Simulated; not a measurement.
Consider TiAl3.

```
CELL_PARAMETERS angstrom
3.82400 0.00000 0.00000
0.00000 3.82400 0.00000
0.00000 0.00000 8.56383
ATOMIC_POSITIONS crystal
Ti 0.00000 0.00000 0.00000
Ti 0.50000 0.50000 0.50000
Al 0.00000 0.00000 0.50000
Al 0.50000 0.50000 0.00000
Al 0.00000 0.50000 0.75000
Al 0.50000 0.00000 0.25000
Al 0.00000 0.50000 0.25000
Al 0.50000 0.00000 0.75000
```

Space group I4/mmm; a cell that goes back to a database of computed crystals (as listed there, or changed since), not necessarily the ambient phase; computed without spin polarisation.

The calculation used DFT r2SCAN, scalar-relativistic, plane waves, PAW.

### What will maps of the valence pseudo-density and electron localisation function show?

Ti–Al (2.70 Å): the density is about 0.23 e/Å³ at the midpoint; the ELF is about 0.40 at the midpoint.

### Metal or insulator at this level of theory?

It is metallic or semimetallic at this level of theory: no gap opens.

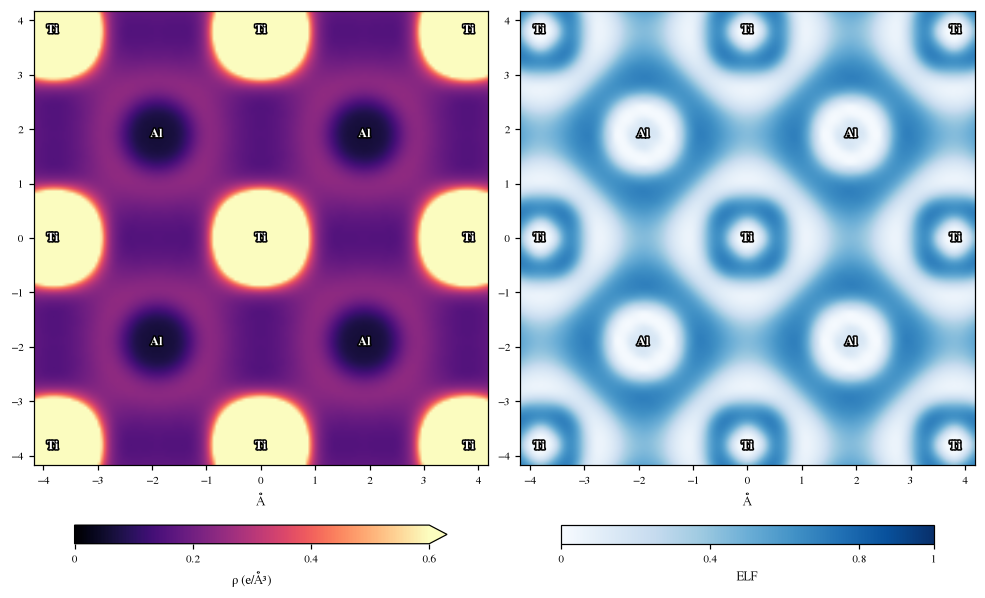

Computed valence pseudo-density and electron localisation function on the (001) plane of the conventional cell, in this order. 

In a PAW calculation such maps are meaningful between the atoms, not at the nuclei.

A run of the r2SCAN single point behind this (4 atoms in its input) took 26 s of wall time on one thread of AMD EPYC 7R43 (Zen 3), with a peak memory of 0.66 GiB. The command was `dft run input.yaml --threads 1 --pin off --max-ram 2560MiB --backend cpu --events-out ev --progress --plain --runs-dir out`. The host was shared with other jobs. The program was a development build.
